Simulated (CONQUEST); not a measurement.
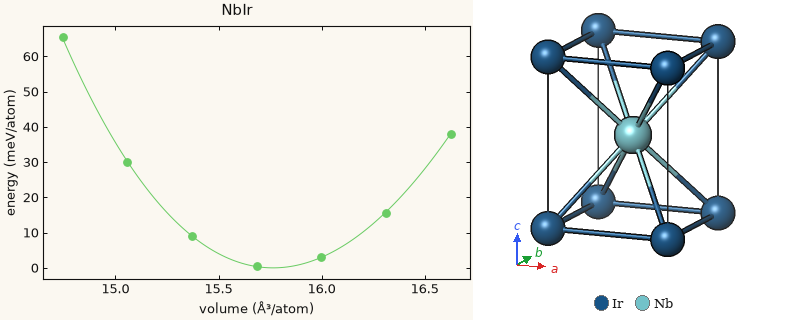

Computed with CONQUEST 1.3: DFT in numerical atomic orbitals with pseudopotentials, no spin polarisation; energies at scaled volumes of the given cell, shape and fractions fixed, counted from the fit's minimum, third-order Birch-Murnaghan fit. Level: PBEsol.

```json
{"setting": "k mesh", "value": "9×9×7"}
{"setting": "occupations", "value": "Fermi–Dirac"}
{"setting": "smearing width", "value": "0.05 eV"}
{"setting": "potentials", "value": "PseudoDojo NC PBE"}
{"setting": "program settings", "value": "basis DZP, grid points 32,32,36"}
```

Cell as given: a = 2.850 Å, b = 2.850 Å, c = 3.861 Å, α = 90.00°, β = 90.00°, γ = 90.00°; 2 atoms.

Energy against volume for NbIr, space group P4/mmm (No. 123). The conventional cell is drawn beside the plot.

A third-order Birch–Murnaghan fit gives V0 = 15.77 Å³/atom, B0 = 283 GPa and B′ = 3.9. The energy is 65.36 meV/atom at volume 14.74 Å³/atom and 38.07 meV/atom at 16.63 Å³/atom; the lowest computed point is at volume 15.68 Å³/atom (0.59 meV/atom).

Limits of the calculation: potential of other functional; shape and atomic fractions are frozen while scaling, which makes layered, chain and framework solids too stiff.

Run time: the PBEsol equation of state behind this took 7.5 min of wall time on one thread of AMD EPYC 9R45 (Zen 5). The host was shared with other jobs.
